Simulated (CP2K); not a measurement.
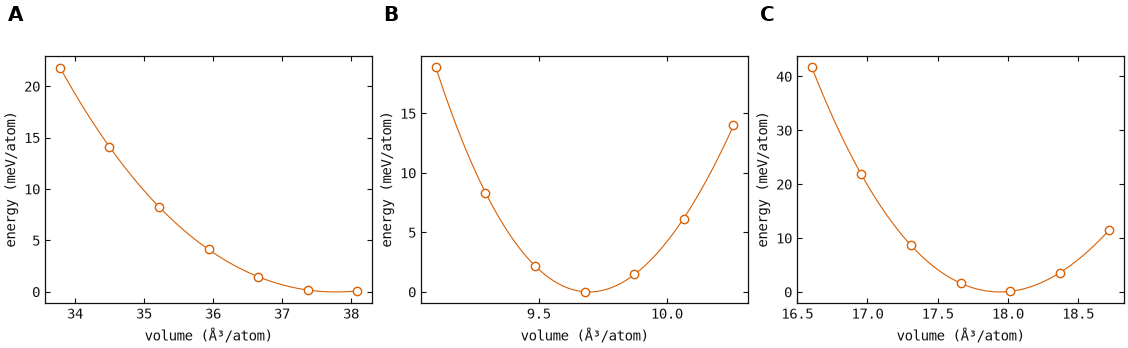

Each panel shows the energy against volume for one of these solids: KBr, Fm-3m (No. 225); MgB₂, P6/mmm (No. 191); TiAs, P6_3/mmc (No. 194).

How it was computed, with CP2K 2026.2: DFT in Gaussian orbitals with a plane-wave density, no spin polarisation; energies at scaled volumes of the given cell, shape and fractions fixed, counted from the fit's minimum, third-order Birch-Murnaghan fit. Level: PBE.

Match the panels to the solids.

A is KBr (energy from 0.10 meV/atom to 21.82 meV/atom, V0 37.78 Å³/atom, B0 13.3 GPa); B is MgB₂ (energy from 0.01 meV/atom to 18.87 meV/atom, V0 9.696 Å³/atom, B0 149 GPa); C is TiAs (energy from 0.12 meV/atom to 41.72 meV/atom, V0 17.94 Å³/atom, B0 117 GPa).

For MgB₂, limits of the calculation: shape and atomic fractions are frozen while scaling, which makes layered, chain and framework solids too stiff.

For TiAs, limits of the calculation: shape and atomic fractions are frozen while scaling, which makes layered, chain and framework solids too stiff.

Timing: 3 timed runs behind this (PBE equation of state; inputs of 2 to 4 atoms) took 3.1 to 9.8 min of wall time each, on one thread of Arm Neoverse V1 or Intel Xeon at 2.7 GHz. The hosts were shared with other jobs, which can slow a run.
